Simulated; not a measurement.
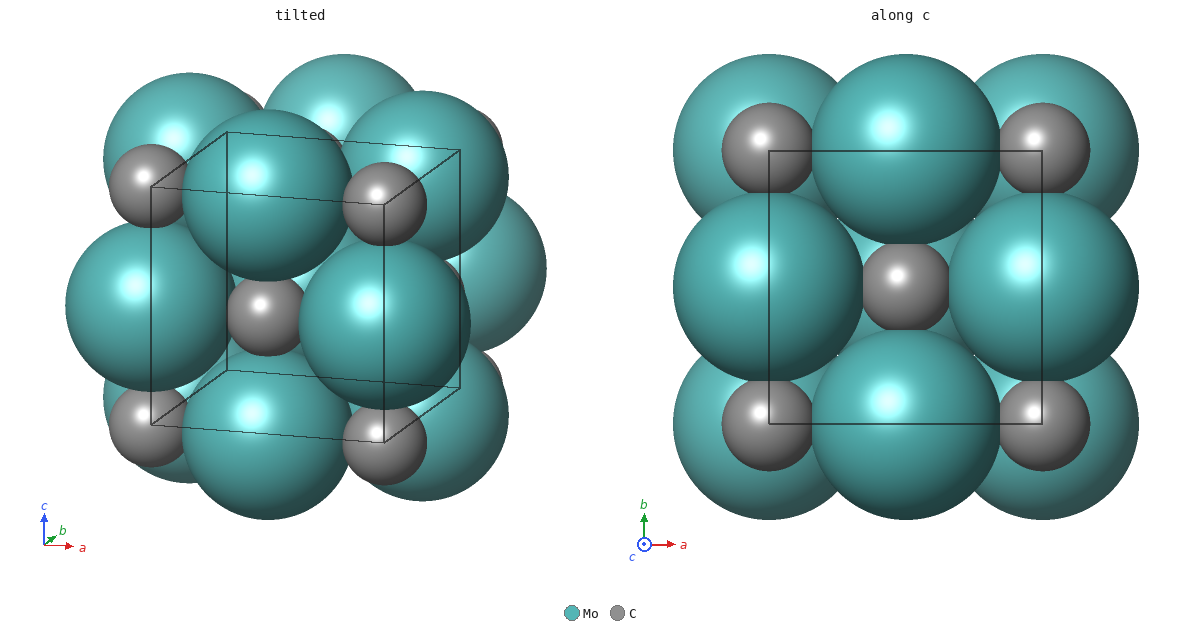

Drawn in the space-filling manner and seen slightly off an axis and along the c axis. The lines enclose the conventional unit cell; boundary atoms appear with their images.

Lattice: a = 4.38 Å, b = 4.38 Å, c = 4.38 Å, α = 90.00°, β = 90.00°, γ = 90.00°.

The composition is MoC.

### Which Bravais lattice does it have?

Face-centred cubic.

### Space group?

Fm-3m (No. 225), with Mo on 4b and C on 4a.

### Which known structure type is this?

Rock salt (NaCl type).

The structure was taken from a structure listed in the Materials Project. Earlier steps of the study may have refined or changed the cell and positions. A calculation with the program used it as input.

At this level of theory the cell isn't at rest (stretched, at -17 GPa), so its distances can differ from those at equilibrium, the more so the softer the solid.

The LDA single point behind this (2 atoms in its input) needed 0.81 s (wall time) on one thread (processor not recorded). Launch command: `dft run input.yaml --threads 1 --pin off --max-ram 1228MiB --backend cpu --events-out ev --progress --plain --runs-dir out`. The program was a development build.
